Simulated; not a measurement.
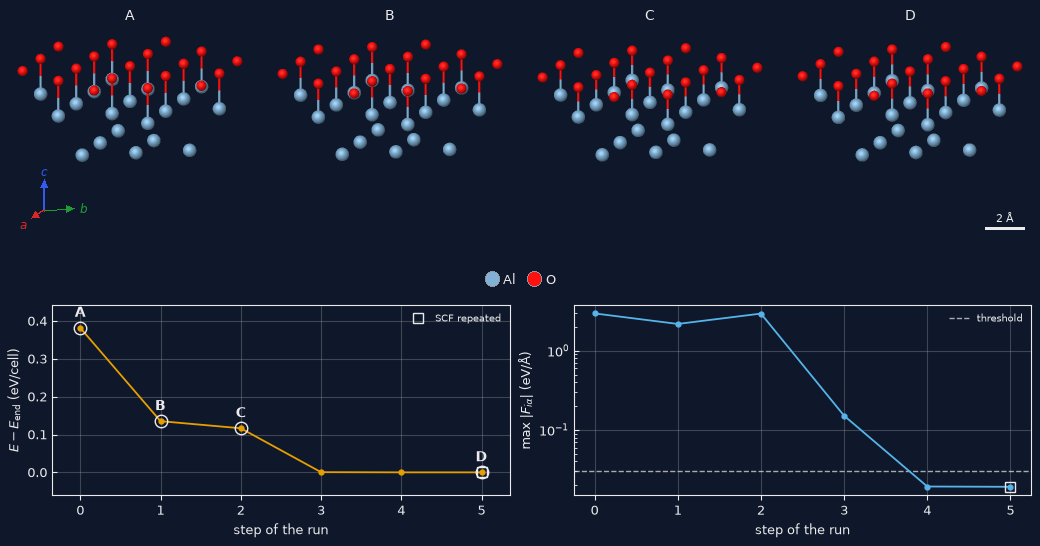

Frames of a constrained relaxation of a slab of composition Al$_{9}$O (cut from the P6_3/mmc phase), marked on the history of the run. Style: ball-and-stick. Shown: the atoms within 5.8 Å of the atom that moves most (axes of the 3 × 3 repeat of the cell, outlined in the plane, without the vacuum), slightly off an axis.

Case: O put at a top Al site. The slab is the (0 0 1) face of Al with O on it. 4 atoms are held fixed.

These are results of DFT PBEsol, scalar-relativistic, plane waves, PAW, not measurements. (plane-wave cutoff 420 eV; k-point mesh 12 × 12 × 1; occupations gaussian; smearing width 0.1 eV; no spin polarisation; dipole correction; atoms relaxed in a fixed cell; force threshold 0.03 eV/Å; at most 70 steps)

What happens along the run?

Answer. The energy falls by 0.382 eV per cell of the calculation in 4 accepted moves (5 points after the start). Largest force component left free by the constraints: 3 eV/Å at the start, 0.019 eV/Å at the end. 1 step only repeated the SCF at the same geometry. The atom that moves furthest is the O atom (0.28 Å along the normal (−c)). Largest moves by element: O 0.28 Å, Al 0.08 Å. The lattice vectors keep their values. Near-neighbour distances that change, for instance: Al–O 1.880 → 1.677 Å. From step 0 to 1: the O atom moves most (0.15 Å), energy −0.246 eV per cell of the calculation. From step 1 to 2: the O atom moves most (0.19 Å), energy −18.8 meV per cell of the calculation. From step 2 to 5: the O atom moves most (0.07 Å), energy −0.116 eV per cell of the calculation.

Limits of the set-up: the cell has an odd number of electrons but was run without spin polarisation; the periodic images lie only 2.8 Å apart, so the values are limited by the cell's size.

Timing: the PBEsol relaxation behind this (10 atoms in its input) took 47 s on one thread of Intel Xeon 6975P-C (Granite Rapids), with a peak memory of 0.53 GiB. Launch command: `dft run input.yaml --threads 1 --pin off --max-ram 2560MiB --backend cpu --events-out ev --progress --plain --runs-dir out`. The host was shared, so the time is rough. The program was a development build.
